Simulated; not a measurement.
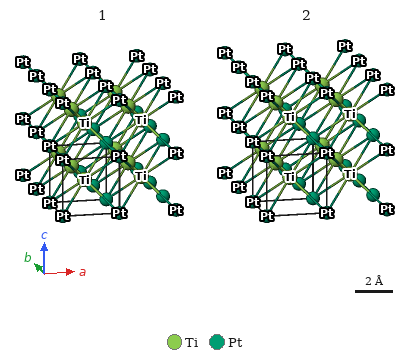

Two geometries of a crystal of TiPt (set up in Pm-3m) (coarse preliminary run), drawn at one scale. One is the start of a relaxation, the other its converged end. Style: ball-and-stick. Shown: the cell of the calculation, repeated 2 × 3 × 2 with one cell outlined, slightly off an axis.

Computed with DFT PBE, scalar-relativistic, plane waves, PAW. Set-up: plane-wave cutoff 420 eV; k-point mesh 6 × 6 × 6; occupations gaussian; smearing width 0.1 eV; no spin polarisation; cell and atoms relaxed; force threshold 0.05 eV/Å; at most 80 steps.

Q: Which one is relaxed?

A: Structure 1 is the relaxed one. Case: the second end member. The atoms keep their places relative to the cell (all moves are under 0.005 Å). The drawn cell changes as follows: a = b = c 3.370 → 3.177 Å (−5.7 %); the volume changes by −16.2 %. Near-neighbour distances that change, for instance: Ti–Ti 3.370 → 3.177 Å, Pt–Ti 2.919 → 2.751 Å. The space group stays Pm-3m (No. 221). After 3 accepted moves (4 points after the start) the energy has fallen by 247 meV per atom. All forces vanish by symmetry, so only the cell relaxes. Pressure: −21.43 GPa at the start and −0.08 GPa at the end. The SCF was repeated once at an unchanged geometry on a basis and grid sized afresh for the cell, which shifted the energy by 1.0 meV per atom at most. The run took 3.8 s on 2 threads of Arm Neoverse V1, on a shared host, peak memory 0.3 GiB.
